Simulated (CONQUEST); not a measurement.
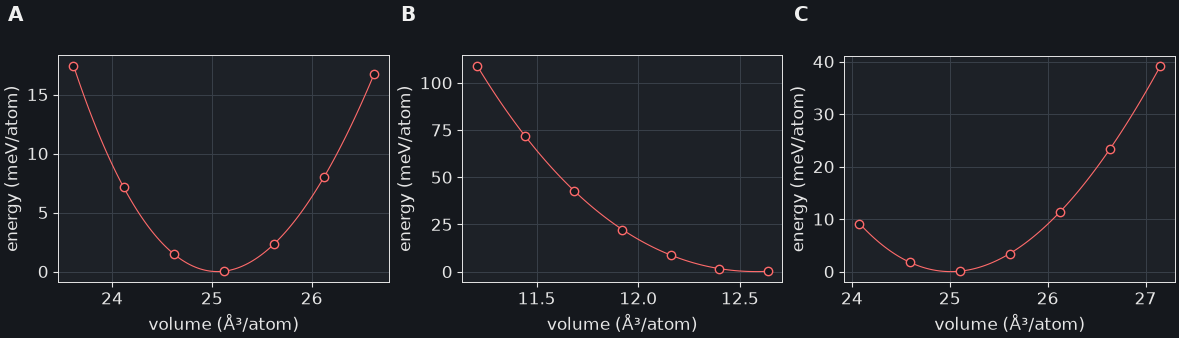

Each panel shows the energy against volume for one of these solids: CdS, P6_3mc (No. 186); LaBiSe₂O, P4/nmm (No. 129); SnO₂, P4_2/mnm (No. 136).

Calculation (CONQUEST 1.3): DFT in numerical atomic orbitals with pseudopotentials, no spin polarisation; energies at scaled volumes of the given cell, shape and fractions fixed, counted from the fit's minimum, third-order Birch-Murnaghan fit. Level: PBEsol.

### Match the panels to the solids.

A is CdS (energy from 0.03 meV/atom to 17.45 meV/atom, V0 25.06 Å³/atom, B0 60.7 GPa); B is SnO₂ (energy from 0 meV/atom to 109 meV/atom, V0 12.58 Å³/atom, B0 186 GPa); C is LaBiSe₂O (energy from 0.08 meV/atom to 39.11 meV/atom, V0 25.01 Å³/atom, B0 79 GPa).

For CdS, limits of the calculation: the atomic fractions, and in a volume scan the shape, are frozen while scaling, which makes layered, chain and framework solids too stiff.

For LaBiSe₂O, limits of the calculation: spin-orbit coupling left out, heavy elements; the atomic fractions, and in a volume scan the shape, are frozen while scaling, which makes layered, chain and framework solids too stiff.

For SnO₂, limits of the calculation: the atomic fractions, and in a volume scan the shape, are frozen while scaling, which makes layered, chain and framework solids too stiff.

Cost: 3 timed runs behind this (PBEsol equation of state) needed 5.6 to 38 min of wall time each, on one thread of AMD EPYC 9R14 (Zen 4) or Intel Xeon 6975P-C (Granite Rapids). The hosts were shared with other jobs, which can slow a run.
